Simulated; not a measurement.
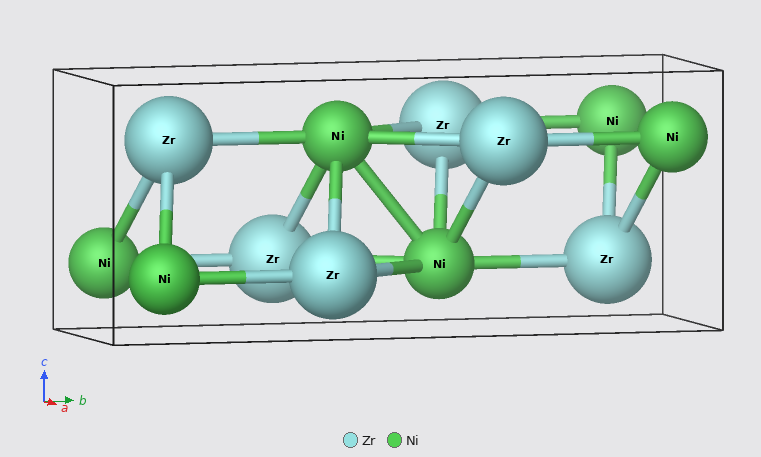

This ball-and-stick model is shown from a general direction. Lines trace the edges of the conventional unit cell. Cell: a = 3.174 Å, b = 9.685 Å, c = 3.964 Å, α = 90.00°, β = 90.00°, γ = 90.00°.

Summary of the structure:

- Composition: ZrNi.
- The atoms follow space group Cmcm (No. 63); the Bravais lattice is base-centred orthorhombic.
- Cell content 4 Zr, 4 Ni; Z = 4.
- Zr is coordinated by seven Ni at about 2.6 to 2.7 Å. Ni bonds to seven Zr and two Ni (about 2.6 to 2.7 Å to Zr, 2.6 Å to Ni). Not all metal-metal contacts are counted.
- The bonds build a three-dimensional framework.

Origin of the cell: a structure as deposited in the Crystallography Open Database. It was relaxed with the program, DFT PBEsol, scalar-relativistic, plane waves, PAW under a constraint or pressure on the cell, so some stress remains.

At this level of theory the run's own cell isn't at rest (compressed, at 10 GPa), so its distances can differ from those at equilibrium, the more so the softer the solid.

Cost: the run behind this (4 atoms in its input) needed 3.8 min of wall time on one thread of Arm Neoverse V2, with a peak memory of 0.81 GiB. The command was `dft run input.yaml --threads 1 --pin off --max-ram 2560MiB --backend cpu --events-out ev --progress --plain --runs-dir out`. The host was shared, and the program was a development build.
